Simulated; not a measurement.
```xyz
4
Lattice="2.8072 0.0000 0.0000 -1.4036 2.4311 0.0000 0.0000 0.0000 20.1193" Properties=species:S:1:pos:R:3 pbc="T T T"
Pt    1.4036    0.8104    3.9999
Pt    0.0000    1.6207    6.3096
Pt    2.6907    0.1492    8.6690
H    -0.2339    0.4052   10.2001
```

A point of a scan over the structure, not its minimum; computed without spin polarisation; PAW files of the earlier set (soft_1).

These are results of DFT PBE, scalar-relativistic, plane waves, PAW, not measurements.

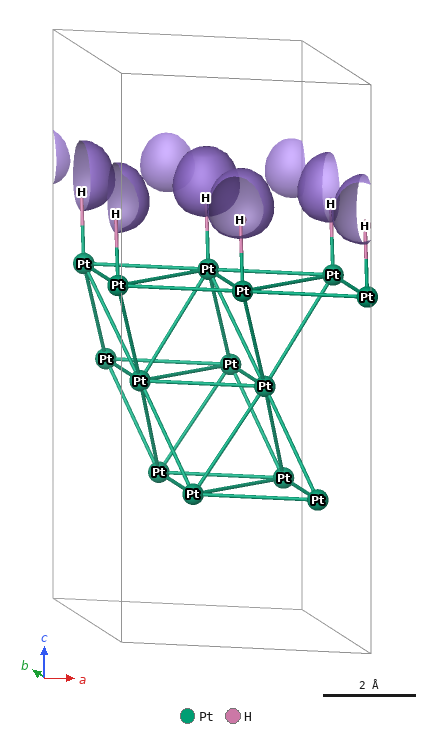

HPt3 (slab). Isosurface of the ELF at 0.8 (purple), seen slightly off an axis. Core shells and regions of very low density are left out. Sticks mark near contacts.

In a PAW calculation such maps are meaningful between the atoms, not at the nuclei.

### Identify the bonds, lone pairs and shells in this picture.

At this value the surface marks out one region around a hydrogen nucleus, counted in one cell of 4 atoms. Counts are for one cell; the picture repeats the cell along the surface.

Values along some short contacts:
Pt–H (1.56 Å): the ELF climbs to about 1 towards the hydrogen. Pt–Pt (2.78 Å): the ELF is about 0.25 at the midpoint: no shared electron pair shows on this line.

The PBE relaxation behind this (4 atoms in its input) took 3.2 min on one thread of Arm Neoverse V1, with a peak memory of 0.5 GiB. The command was `dft run input.yaml --threads 1 --pin off --max-ram 3072MiB --backend cpu --events-out ev --progress --plain --runs-dir out`. The host was shared with other jobs. The program was a development build.
